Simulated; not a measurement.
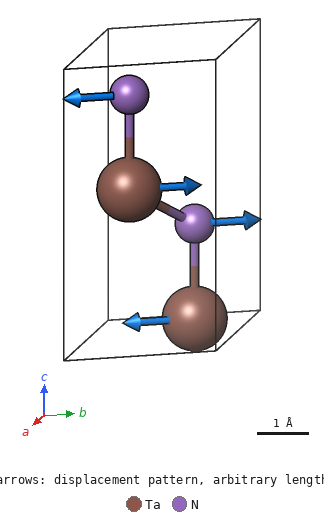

The lowest optical mode of crystalline TaN, space group P6₃mc (No. 186), at the zone centre. The blue arrows are the displacements of the atoms (eigenvector over the root of the mass), of arbitrary overall length and sign. Style: ball-and-stick. Shown: the cell of the calculation, slightly off an axis.

These are results of DFT PBEsol, scalar-relativistic, plane waves, PAW, not measurements. Set-up: plane-wave cutoff 420 eV; k-point mesh 18 × 18 × 8; occupations fermi dirac; smearing width 0.15 eV; no spin polarisation.

The frequencies depend somewhat on the k-mesh and the smearing.

Question: Is the structure stable against all modes at this point?

Answer: Yes: this softest mode has a real frequency, and so have all others here. That speaks for this wave vector alone: the rest of the zone isn't judged here. This is the E₂ mode (doubly degenerate; one member of the set is drawn) at 10.2 meV, the lowest optical level, Raman-active by symmetry. All motion is along b; atoms of one kind move against one another, with no net shift of any sublattice; it mainly bends the Ta–Ta, N–Ta bonds; the kinetic energy is shared as Ta 92 %, N 8 %.

Run time: the PBEsol phonon run behind this took 4.6 min (wall time) on one thread of AMD EPYC 9R45 (Zen 5), with a peak memory of 2.2 GiB. Launch command: `dft run input.yaml --threads 1 --pin off --max-ram 3072MiB --backend cpu --events-out ev --progress --plain --runs-dir out`. The host was shared, so the time is rough. The program was a development build.
